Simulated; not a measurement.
**Ta2C: density, localisation and related maps**

```
CELL_PARAMETERS angstrom
3.11009 0.00000 0.00000
-1.55505 2.69342 0.00000
0.00000 0.00000 4.94346
ATOMIC_POSITIONS crystal
Ta 0.33333 0.66667 0.25339
Ta 0.66667 0.33333 0.74661
C 0.00000 0.00000 0.00000
```

Space group P-3m1.

Level of theory: DFT, r2SCAN, PAW with the program's default frozen-core files, scalar-relativistic; relaxation of cell and atoms.

In a PAW calculation such maps are meaningful between the atoms, not at the nuclei.

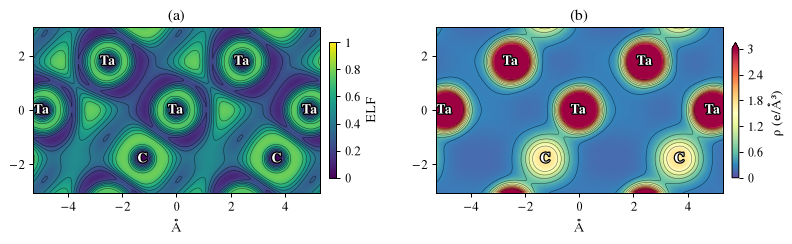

Figure 1. (a) ELF; (b) valence charge density (pseudo) on the (110) plane of the conventional cell.

> Interpret the plot.

The section cuts through Ta and C sites.
Ta–C (2.19 Å): ρ is about 0.63 e/Å³ halfway; the ELF peaks at about 0.75 in the valence shell of C, 0.7 Å from its nucleus, and is about 0.25 at the midpoint.
Ta–Ta (3.03 Å): the density is about 0.27 e/Å³ at the midpoint; the ELF is about 0.40 at the midpoint.
Ta–Ta (3.08 Å): ρ at the midpoint is about 0.25 e/Å³; the ELF is about 0.25 at the midpoint: no localised pair shows between them.
Between the atoms the lowest density in this plane is 0.15 e/Å³.
The ELF has a maximum of about 0.75 in the space between the atoms, 1.8 Å from four Ta atoms, on no atom or two-centre bond.
The features right at Ta lie inside the PAW spheres, where the map follows smoothed inner orbitals and isn't to be read closely.

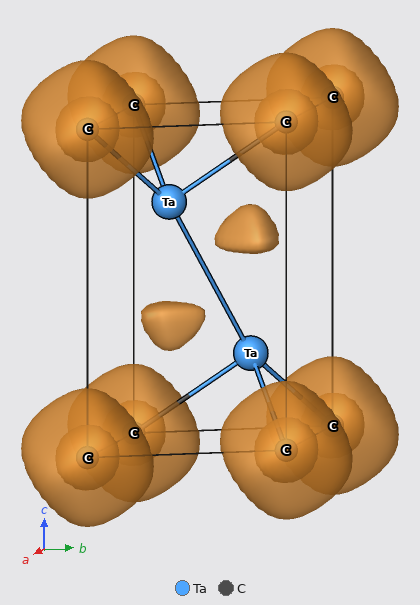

Figure 2. Isosurface of the electron localisation function at 0.65 (orange), seen slightly off an axis. Only the valence region is drawn (cores and ρ < 0.01 e/Å³ removed). Sticks mark near contacts.

> Describe the localisation domains.

The ELF exceeds this value in one region wrapped around C (its valence shell) and two pockets between the atoms, centred on no nucleus (multi-centre or interstitial), counted in one cell of 3 atoms. Any copies at cell faces, edges or corners count once.

> Does the calculation give a band gap?

It is gapless in this calculation (a metal or semimetal).

Cost: a run of the r2SCAN relaxation behind this (3 atoms in its input) took 83 s of wall time on one thread of Arm Neoverse V1, with a peak memory of 0.54 GiB. The command was `dft run input.yaml --threads 1 --pin off --max-ram 3072MiB --backend cpu --events-out ev --progress --plain --runs-dir out`. The host was shared, so the time is rough. The program was a development build.
